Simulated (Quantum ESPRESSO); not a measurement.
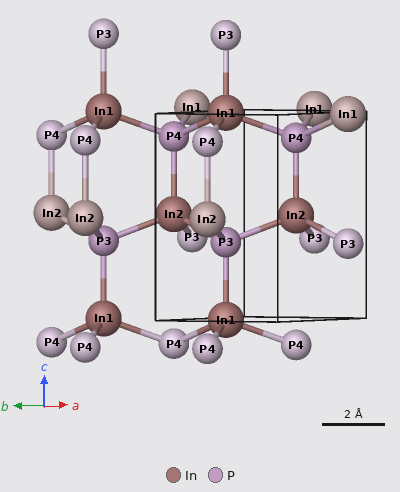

The structure as given in the input (ball-and-stick view of the cell of the calculation, repeated 1 × 2 × 1, seen at an oblique angle; neighbours outside the cell are drawn fainter; atoms are numbered from 1 in the order of the input). Near neighbours in the crystal (not all of them lie inside the picture): In has 4 P at 2.52 to 2.53 Å; P has 4 In at 2.52 to 2.53 Å.

Single-point calculation, with input and output: InP

System: InP (P6₃mc, 4 atoms in the cell).
Method: Kohn-Sham DFT of a periodic cell, LDA, GBRV 1.5 LDA, no spin polarisation (Quantum ESPRESSO 7.5).

The structure derives from a Materials Project entry. The volume is scaled by 0.96.

### Output
```
This program is part of the open-source Quantum ESPRESSO suite
     for quantum simulation of materials; please cite
         "P. Giannozzi et al., J. Phys.:Condens. Matter 21 395502 (2009);
         "P. Giannozzi et al., J. Phys.:Condens. Matter 29 465901 (2017);
         "P. Giannozzi et al., J. Chem. Phys. 152 154105 (2020);
          URL
     in publications or presentations arising from this work. More details at

     Message from routine setup:
     using ibrav=0 with symmetry is DISCOURAGED, use correct ibrav instead

     K-points division:     npool     =       2
     Subspace diagonalization in iterative solution of the eigenvalue problem:
     a serial algorithm will be used

     G-vector sticks info
     --------------------
     sticks:   dense  smooth     PW     G-vecs:    dense   smooth      PW
     Sum        1879     931    265               106771    37759    5745

     Using Slab Decomposition

     bravais-lattice index     =            0
     lattice parameter (alat)  =       7.7701  a.u.
     unit-cell volume          =     666.7030 (a.u.)^3
     number of atoms/cell      =            4
     number of atomic types    =            2
     number of electrons       =        36.00
     number of Kohn-Sham states=           26
     kinetic-energy cutoff     =      56.0000  Ry
     charge density cutoff     =     448.0000  Ry
     scf convergence threshold =      8.0E-10
     mixing beta               =       0.5000
     number of iterations used =            8  plain     mixing
     Exchange-correlation=  SLA  PZ   NOGX NOGC
                           (   1   1   0   0   0   0   0)

     celldm(1)=   7.770134  celldm(2)=   0.000000  celldm(3)=   0.000000
     celldm(4)=   0.000000  celldm(5)=   0.000000  celldm(6)=   0.000000

     crystal axes: (cart. coord. in units of alat)
               a(1) = (   1.000000   0.000000   0.000000 )
               a(2) = (  -0.500000   0.866025   0.000000 )
               a(3) = (   0.000000   0.000000   1.641029 )

     reciprocal axes: (cart. coord. in units 2 pi/alat)
               b(1) = (  1.000000  0.577350 -0.000000 )
               b(2) = (  0.000000  1.154701  0.000000 )
               b(3) = (  0.000000 -0.000000  0.609374 )

     PseudoPot. # 1 for In read from file:
     in_lda_v1.4.uspp.F.UPF
     Pseudo is Ultrasoft + core correction, Zval = 13.0
     Generated by new atomic code, or converted to UPF format
     Using radial grid of  889 points,  6 beta functions with:
                l(1) =   0
                l(2) =   0
                l(3) =   1
                l(4) =   1
                l(5) =   2
                l(6) =   2
     Q(r) pseudized with  6 coefficients,  rinner =    1.400   1.400   1.400
                                                       1.400   1.400

     PseudoPot. # 2 for P  read from file:
     p_lda_v1.5.uspp.F.UPF
     Pseudo is Ultrasoft + core correction, Zval =  5.0
     Generated by new atomic code, or converted to UPF format
     Using radial grid of  903 points,  6 beta functions with:
                l(1) =   0
                l(2) =   0
                l(3) =   1
                l(4) =   1
                l(5) =   2
                l(6) =   2
     Q(r) pseudized with  8 coefficients,  rinner =    1.300   1.300   1.300
                                                       1.300   1.300

     atomic species   valence    mass     pseudopotential
     In               13.00   114.81800     In( 1.00)
     P                 5.00    30.97380     P ( 1.00)

     12 Sym. Ops. (no inversion) found ( 6 have fractional translation)

   Cartesian axes

     site n.     atom                  positions (alat units)
         1        In     tau(   1) = (  -0.0000000   0.5773503   0.0003221  )
         2        In     tau(   2) = (   0.5000000   0.2886751   0.8208365  )
         3        P      tau(   3) = (  -0.0000000   0.5773503   0.6150654  )
         4        P      tau(   4) = (   0.5000000   0.2886751   1.4355799  )

     number of k points=    24  Fermi-Dirac smearing, width (Ry)=  0.0037
                       cart. coord. in units 2pi/alat
        k(    1) = (   0.0000000   0.0000000   0.0000000), wk =   0.0102041
        k(    2) = (   0.0000000   0.0000000   0.1523434), wk =   0.0204082
        k(    3) = (   0.0000000   0.0000000  -0.3046869), wk =   0.0102041
        k(    4) = (   0.0000000   0.1649572   0.0000000), wk =   0.0612245
        k(    5) = (   0.0000000   0.1649572   0.1523434), wk =   0.1224490
        k(    6) = (   0.0000000   0.1649572  -0.3046869), wk =   0.0612245
        k(    7) = (   0.0000000   0.3299144   0.0000000), wk =   0.0612245
        k(    8) = (   0.0000000   0.3299144   0.1523434), wk =   0.1224490
        k(    9) = (   0.0000000   0.3299144  -0.3046869), wk =   0.0612245
        k(   10) = (   0.0000000   0.4948717   0.0000000), wk =   0.0612245
        k(   11) = (   0.0000000   0.4948717   0.1523434), wk =   0.1224490
        k(   12) = (   0.0000000   0.4948717  -0.3046869), wk =   0.0612245
        k(   13) = (   0.1428571   0.2474358   0.0000000), wk =   0.0612245
        k(   14) = (   0.1428571   0.2474358   0.1523434), wk =   0.1224490
        k(   15) = (   0.1428571   0.2474358  -0.3046869), wk =   0.0612245
        k(   16) = (   0.1428571   0.4123930   0.0000000), wk =   0.1224490
        k(   17) = (   0.1428571   0.4123930   0.1523434), wk =   0.2448980
        k(   18) = (   0.1428571   0.4123930  -0.3046869), wk =   0.1224490
        k(   19) = (   0.1428571   0.5773503   0.0000000), wk =   0.0612245
        k(   20) = (   0.1428571   0.5773503   0.1523434), wk =   0.1224490
        k(   21) = (   0.1428571   0.5773503  -0.3046869), wk =   0.0612245
        k(   22) = (   0.2857143   0.4948717   0.0000000), wk =   0.0612245
        k(   23) = (   0.2857143   0.4948717   0.1523434), wk =   0.1224490
        k(   24) = (   0.2857143   0.4948717  -0.3046869), wk =   0.0612245

     Dense  grid:   106771 G-vectors     FFT dimensions: (  54,  54,  90)

     Smooth grid:    37759 G-vectors     FFT dimensions: (  40,  40,  64)

     Initial potential from superposition of free atoms

     starting charge      32.9997, renormalised to      36.0000
     Starting wfcs are   26 randomized atomic wfcs

     Self-consistent Calculation

     iteration #  1     ecut=    56.00 Ry     beta= 0.50
     Davidson diagonalization with overlap
     ethr =  1.00E-02,  avg # of iterations =  4.7

     total energy              =    -295.51565592 Ry
     estimated scf accuracy    <       5.24202387 Ry

     iteration #  2     ecut=    56.00 Ry     beta= 0.50
     Davidson diagonalization with overlap
     ethr =  1.00E-02,  avg # of iterations =  2.0

     total energy              =    -297.32498071 Ry
     estimated scf accuracy    <       0.52893724 Ry

     iteration #  3     ecut=    56.00 Ry     beta= 0.50
     Davidson diagonalization with overlap
     ethr =  1.47E-03,  avg # of iterations =  2.0

     total energy              =    -297.41114206 Ry
     estimated scf accuracy    <       0.01286313 Ry

     iteration #  4     ecut=    56.00 Ry     beta= 0.50
     Davidson diagonalization with overlap
     ethr =  3.57E-05,  avg # of iterations =  4.4

     total energy              =    -297.41304210 Ry
     estimated scf accuracy    <       0.00114047 Ry

     iteration #  5     ecut=    56.00 Ry     beta= 0.50
     Davidson diagonalization with overlap
     ethr =  3.17E-06,  avg # of iterations =  4.0

     total energy              =    -297.41313748 Ry
     estimated scf accuracy    <       0.00005228 Ry

     iteration #  6     ecut=    56.00 Ry     beta= 0.50
     Davidson diagonalization with overlap
     ethr =  1.45E-07,  avg # of iterations =  5.0

     total energy              =    -297.41316838 Ry
     estimated scf accuracy    <       0.00000218 Ry

     iteration #  7     ecut=    56.00 Ry     beta= 0.50
     Davidson diagonalization with overlap
     ethr =  6.05E-09,  avg # of iterations =  5.1

     total energy              =    -297.41317004 Ry
     estimated scf accuracy    <       0.00000052 Ry

     iteration #  8     ecut=    56.00 Ry     beta= 0.50
     Davidson diagonalization with overlap
     ethr =  1.43E-09,  avg # of iterations =  3.4

     total energy              =    -297.41317024 Ry
     estimated scf accuracy    <       0.00000006 Ry

     iteration #  9     ecut=    56.00 Ry     beta= 0.50
     Davidson diagonalization with overlap
     ethr =  1.74E-10,  avg # of iterations =  3.6

     End of self-consistent calculation

          k = 0.0000 0.0000 0.0000 (  4723 PWs)   bands (ev):

    -7.3601  -7.2269  -7.2188  -7.2188  -7.1945  -7.1945  -7.0806  -7.0806
    -7.0429  -7.0429  -4.7374  -2.9053   1.0175   5.9293   5.9293   6.9060
     7.0213   7.0213   7.6461   8.0972  10.8226  10.8226  11.1198  12.3883
    12.3883  14.5599

          k = 0.0000 0.0000 0.1523 (  4716 PWs)   bands (ev):

    -7.3414  -7.2473  -7.2161  -7.2161  -7.1989  -7.1989  -7.0742  -7.0742
    -7.0476  -7.0476  -4.5525  -3.3210   1.7548   5.3155   6.0633   6.0633
     6.8275   6.8275   8.2584   8.7452  10.9901  10.9901  11.0023  12.0510
    12.0510  13.7185

          k = 0.0000 0.0000-0.3047 (  4734 PWs)   bands (ev):

    -7.2952  -7.2952  -7.2084  -7.2084  -7.2084  -7.2084  -7.0601  -7.0601
    -7.0601  -7.0601  -4.0313  -4.0313   3.3901   3.3901   6.4168   6.4168
     6.4168   6.4168   8.6856   8.6856  11.4483  11.4483  11.4483  11.4483
    12.1132  12.1132

          k = 0.0000 0.1650 0.0000 (  4720 PWs)   bands (ev):

    -7.3710  -7.2489  -7.2160  -7.2082  -7.1818  -7.1807  -7.0855  -7.0794
    -7.0508  -7.0400  -4.5202  -2.7481   1.1275   4.6786   5.4649   5.5850
     6.6642   6.7947   8.7862   9.0493  10.5757  11.2035  11.4329  12.3156
    13.0147  13.4720

          k = 0.0000 0.1650 0.1523 (  4720 PWs)   bands (ev):

    -7.3545  -7.2701  -7.2087  -7.2048  -7.1864  -7.1853  -7.0796  -7.0732
    -7.0554  -7.0453  -4.3414  -3.1480   1.8091   4.6940   4.9066   5.7294
     6.2577   6.5724   9.0890   9.3929  10.6354  11.2698  11.4343  11.8388
    12.6578  13.6107

          k = 0.0000 0.1650-0.3047 (  4718 PWs)   bands (ev):

    -7.3137  -7.3137  -7.1969  -7.1969  -7.1956  -7.1956  -7.0669  -7.0669
    -7.0588  -7.0588  -3.8360  -3.8360   3.2573   3.2573   5.4524   5.4524
     6.1143   6.1143   9.5188   9.5188  10.9049  10.9049  11.9943  11.9943
    12.3353  12.3353

          k = 0.0000 0.3299 0.0000 (  4730 PWs)   bands (ev):

    -7.3968  -7.3097  -7.1971  -7.1897  -7.1515  -7.1512  -7.0960  -7.0697
    -7.0669  -7.0328  -3.9198  -2.3678   1.2314   3.2907   3.6876   4.9897
     5.9381   6.3265   8.9690   9.4272  10.9818  11.5238  11.6710  13.1544
    13.7512  13.8477

          k = 0.0000 0.3299 0.1523 (  4723 PWs)   bands (ev):

    -7.3843  -7.3230  -7.1914  -7.1836  -7.1597  -7.1564  -7.0890  -7.0688
    -7.0650  -7.0389  -3.7592  -2.7035   1.6136   3.1447   3.8003   5.1461
     5.9019   6.0747   8.6980   9.4955  10.6798  11.6470  12.0847  12.8337
    13.6467  13.9963

          k = 0.0000 0.3299-0.3047 (  4700 PWs)   bands (ev):

    -7.3539  -7.3539  -7.1768  -7.1768  -7.1694  -7.1694  -7.0766  -7.0766
    -7.0527  -7.0527  -3.3066  -3.3066   2.3626   2.3626   4.9048   4.9048
     5.5663   5.5663   9.1657   9.1657  10.8792  10.8792  13.0237  13.0237
    13.0875  13.0875

          k = 0.0000 0.4949 0.0000 (  4726 PWs)   bands (ev):

    -7.4170  -7.3560  -7.1842  -7.1810  -7.1302  -7.1261  -7.1047  -7.0771
    -7.0542  -7.0255  -3.1544  -2.1625   1.0003   2.1875   3.2641   4.6078
     5.0948   5.9979   8.7218   9.4679  10.6220  11.6957  12.2199  13.1809
    14.2071  15.6068

          k = 0.0000 0.4949 0.1523 (  4712 PWs)   bands (ev):

    -7.4073  -7.3645  -7.1807  -7.1722  -7.1432  -7.1360  -7.0950  -7.0720
    -7.0516  -7.0316  -3.0335  -2.3340   0.9935   1.8175   3.8732   4.7698
     5.4389   5.7346   8.5751   8.9568  10.7041  11.2872  12.2187  12.8850
    14.7938  15.0968

          k = 0.0000 0.4949-0.3047 (  4740 PWs)   bands (ev):

    -7.3852  -7.3852  -7.1676  -7.1676  -7.1526  -7.1526  -7.0773  -7.0773
    -7.0434  -7.0434  -2.7098  -2.7098   1.2574   1.2574   5.0598   5.0598
     5.2055   5.2055   8.6911   8.6911  10.2829  10.2829  13.5077  13.5078
    14.1498  14.1498

          k = 0.1429 0.2474 0.0000 (  4721 PWs)   bands (ev):

    -7.3873  -7.2924  -7.2001  -7.1966  -7.1625  -7.1599  -7.0893  -7.0789
    -7.0584  -7.0374  -4.1100  -2.4742   1.2484   3.7397   4.1075   4.8881
     6.1981   6.2278   9.5601   9.8827  10.4782  11.1506  11.9272  12.2769
    13.2530  13.9631

          k = 0.1429 0.2474 0.1523 (  4719 PWs)   bands (ev):

    -7.3738  -7.3069  -7.1960  -7.1915  -7.1675  -7.1641  -7.0834  -7.0759
    -7.0593  -7.0435  -3.9429  -2.8351   1.7552   3.6474   4.0676   4.9976
     5.9340   6.0670   9.3489   9.9995  10.9003  11.2240  11.5405  12.0931
    13.4403  13.6460

          k = 0.1429 0.2474-0.3047 (  4716 PWs)   bands (ev):

    -7.3409  -7.3409  -7.1866  -7.1866  -7.1727  -7.1727  -7.0748  -7.0748
    -7.0556  -7.0556  -3.4710  -3.4710   2.7281   2.7281   5.0189   5.0189
     5.4215   5.4215   9.9961   9.9961  10.7558  10.7558  12.0077  12.0077
    13.0271  13.0271

          k = 0.1429 0.4124 0.0000 (  4713 PWs)   bands (ev):

    -7.4043  -7.3427  -7.1901  -7.1794  -7.1407  -7.1379  -7.0940  -7.0769
    -7.0596  -7.0331  -3.3975  -2.1543   1.1431   2.6984   3.3340   4.0958
     5.4453   5.5478   9.7835  10.1501  10.4096  11.7511  11.8793  13.4748
    13.6904  13.9630

          k = 0.1429 0.4124 0.1523 (  4720 PWs)   bands (ev):

    -7.3946  -7.3509  -7.1819  -7.1769  -7.1495  -7.1435  -7.0879  -7.0759
    -7.0562  -7.0397  -3.2587  -2.3971   1.2673   2.3173   3.8417   4.3066
     5.2328   5.7067   9.2274  10.0773  10.7873  11.3075  12.0324  12.7763
    13.6963  14.2117

          k = 0.1429 0.4124-0.3047 (  4728 PWs)   bands (ev):

    -7.3721  -7.3721  -7.1704  -7.1704  -7.1571  -7.1571  -7.0782  -7.0782
    -7.0501  -7.0501  -2.8763  -2.8763   1.6872   1.6872   4.6123   4.6123
     5.1903   5.1903   9.4573   9.4573  10.9158  10.9158  12.5502  12.5502
    13.4447  13.4447

          k = 0.1429 0.5774 0.0000 (  4718 PWs)   bands (ev):

    -7.4104  -7.3654  -7.1882  -7.1714  -7.1331  -7.1258  -7.0986  -7.0748
    -7.0578  -7.0304  -2.8429  -2.1837   1.1005   1.9081   3.3397   4.0650
     4.8343   5.3068   9.7414   9.9775  10.2997  11.9756  12.5106  13.3910
    14.0666  15.3082

          k = 0.1429 0.5774 0.1523 (  4722 PWs)   bands (ev):

    -7.4026  -7.3710  -7.1781  -7.1698  -7.1438  -7.1353  -7.0905  -7.0705
    -7.0553  -7.0371  -2.7488  -2.2754   0.9953   1.5656   3.7336   4.4508
     4.9572   5.3149   9.2541   9.8100  10.9391  11.1180  11.6020  13.7786
    14.2625  14.9631

          k = 0.1429 0.5774-0.3047 (  4712 PWs)   bands (ev):

    -7.3856  -7.3856  -7.1632  -7.1632  -7.1534  -7.1534  -7.0758  -7.0758
    -7.0480  -7.0480  -2.5125  -2.5125   1.1019   1.1019   4.3421   4.3421
     5.3498   5.3498   9.1355   9.1355  10.7334  10.7334  12.5496  12.5496
    14.6115  14.6115

          k = 0.2857 0.4949 0.0000 (  4707 PWs)   bands (ev):

    -7.3964  -7.3714  -7.1947  -7.1552  -7.1382  -7.1361  -7.0816  -7.0801
    -7.0638  -7.0392  -2.7236  -2.1683   1.2659   1.9156   3.0915   3.9037
     4.7309   4.7533   9.5439  10.9497  11.2216  12.4439  12.7908  13.2756
    13.7299  14.3568

          k = 0.2857 0.4949 0.1523 (  4702 PWs)   bands (ev):

    -7.3912  -7.3734  -7.1834  -7.1582  -7.1443  -7.1422  -7.0797  -7.0745
    -7.0602  -7.0479  -2.6392  -2.2396   1.1377   1.5936   3.2707   4.3826
     4.5043   5.2249   9.9737  10.0975  10.7323  12.1220  12.2298  13.1448
    13.9775  14.1961

          k = 0.2857 0.4949-0.3047 (  4716 PWs)   bands (ev):

    -7.3807  -7.3807  -7.1613  -7.1613  -7.1539  -7.1539  -7.0736  -7.0736
    -7.0572  -7.0572  -2.4338  -2.4338   1.1837   1.1837   3.7632   3.7632
     5.4204   5.4204   9.4575   9.4575  11.5761  11.5761  12.3355  12.3355
    13.6986  13.6986

     the Fermi energy is     7.3540 ev

!    total energy              =    -297.41317027 Ry
     estimated scf accuracy    <          2.0E-10 Ry
     smearing contrib. (-TS)   =      -0.00000162 Ry
     internal energy E=F+TS    =    -297.41316865 Ry

     The total energy is F=E-TS. E is the sum of the following terms:
     one-electron contribution =    -110.28351192 Ry
     hartree contribution      =      79.58066593 Ry
     xc contribution           =     -86.32548770 Ry
     ewald contribution        =    -180.38483496 Ry

     convergence has been achieved in   9 iterations

     Computing stress (Cartesian axis) and pressure

          total   stress  (Ry/bohr**3)                   (kbar)     P=       -1.50
  -0.00001109   0.00000000   0.00000000           -1.63        0.00        0.00
   0.00000000  -0.00001109   0.00000000            0.00       -1.63        0.00
   0.00000000   0.00000000  -0.00000839            0.00        0.00       -1.23

=------------------------------------------------------------------------------=
   JOB DONE.
=------------------------------------------------------------------------------=
```

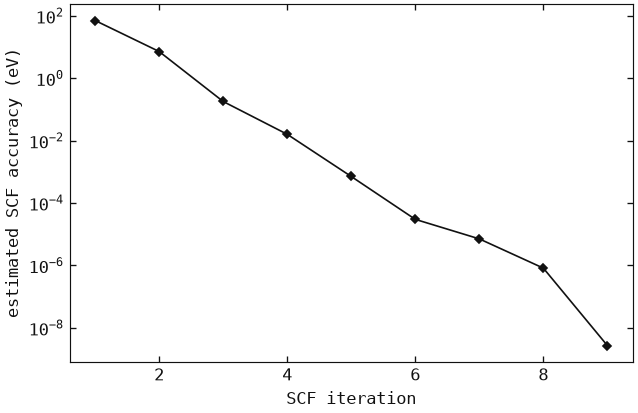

Convergence of the self-consistent field: estimated SCF accuracy against the iteration. The field takes 9 iterations in all.

This output came from the following input.

### Input file
```
&CONTROL
  calculation = 'scf'
  prefix = 'pwscf'
  outdir = './tmp'
  pseudo_dir = './pseudo'
  tstress = .true.
  disk_io = 'nowf'
/
&SYSTEM
  ibrav = 0
  nat = 4
  ntyp = 2
  ecutwfc = 56
  ecutrho = 448
  nbnd = 26
  occupations = 'smearing'
  smearing = 'fd'
  degauss = 0.00367493
/
&ELECTRONS
  conv_thr = 8d-10
  electron_maxstep = 120
  mixing_beta = 0.5
/
ATOMIC_SPECIES
In   114.8180 in_lda_v1.4.uspp.F.UPF
P     30.9738 p_lda_v1.5.uspp.F.UPF
CELL_PARAMETERS angstrom
   4.1117779281    0.0000000000    0.0000000000
  -2.0558889640    3.5609041404    0.0000000000
   0.0000000000    0.0000000000    6.7475464396
ATOMIC_POSITIONS crystal
In     0.3333333333    0.6666666667    0.0001962500
In     0.6666666667    0.3333333333    0.5001962500
P      0.3333333333    0.6666666667    0.3748047500
P      0.6666666667    0.3333333333    0.8748047500
K_POINTS automatic
7 7 4 0 0 0
```

Launch command:
```bash
OMP_NUM_THREADS=1 mpirun -n 2 pw.x -nk 2 -in pw.in > pw.out
```

### Summary

| quantity | value |
| --- | --- |
| outcome | converged |
| space group (tolerance 0.01 Å) | P6₃mc (186) |
| electrons treated | 36 |
| free energy | −4046.5123 eV |
| Fermi energy | 7.354 eV |
| gap on the k-point mesh | 0.62 eV |
| pressure | −0.15 GPa |
| hardware | 2 threads of Intel Xeon (Granite Rapids), 192 GiB of memory available, shared host |
| wall time | 24 s (CPU time 46 s) |
| peak memory | 0.56 GiB |
